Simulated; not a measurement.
Structure data:

```
In As
1.0
     4.38129    0.00000    0.00000
    -2.19065    3.79431    0.00000
     0.00000    0.00000    9.98070
In As
3 3
Cartesian
  0.0000 0.0000 0.0000
  2.1906 1.2648 3.3269
  0.0000 2.5295 6.6538
  0.0000 2.5295 4.1586
  0.0000 0.0000 7.4855
  2.1906 1.2648 0.8317
```

### Describe what this structure looks like.

The structure is one of InAs. It belongs to space group R3m (No. 160) and has a rhombohedral (trigonal R) lattice. Atoms per cell: 6 (3 In, 3 As). Each In atom has four As in a distorted tetrahedral arrangement at 2.50 to 2.66 Å around it. Each As atom has four In in a distorted tetrahedral arrangement at 2.50 to 2.66 Å around it. The bonds build a three-dimensional framework.

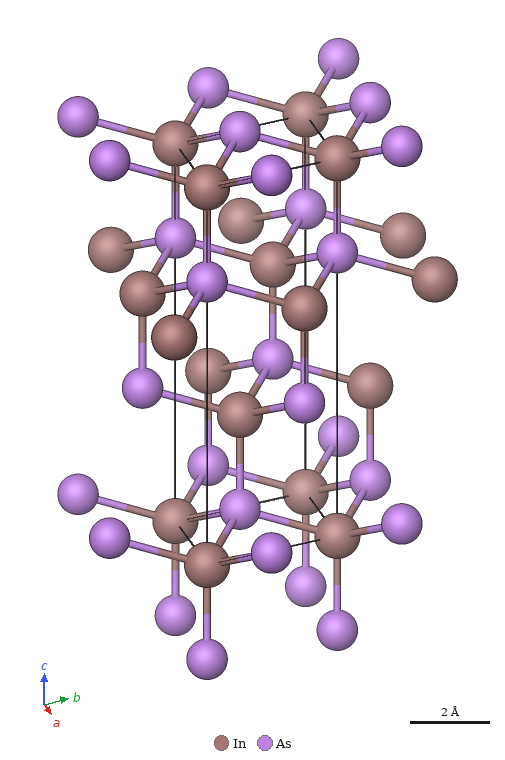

A ball-and-stick rendering, viewed slightly off an axis. The conventional unit cell is outlined; an atom on or near a face, edge or corner is repeated at each equivalent position. The bonded neighbours beyond the faces are included.

Source of the structure: a structure as deposited in the Crystallography Open Database. The cell was then strained or its atoms displaced on purpose. A calculation with the program used it as input.

At this level of theory the run's own cell isn't at rest (compressed, at 4 GPa and force components up to 0.9 eV/Å), so its distances can differ from those at equilibrium, the more so the softer the solid.

A run of the PBE single point behind this (2 atoms in its input) took 33 s on one thread of Intel Xeon at 2.7 GHz, with a peak memory of 0.71 GiB. Command: `dft run input.yaml --threads 1 --pin off --max-ram 2560MiB --backend cpu --events-out ev --progress --plain --runs-dir out`. The host was shared with other jobs. The program was a development build.
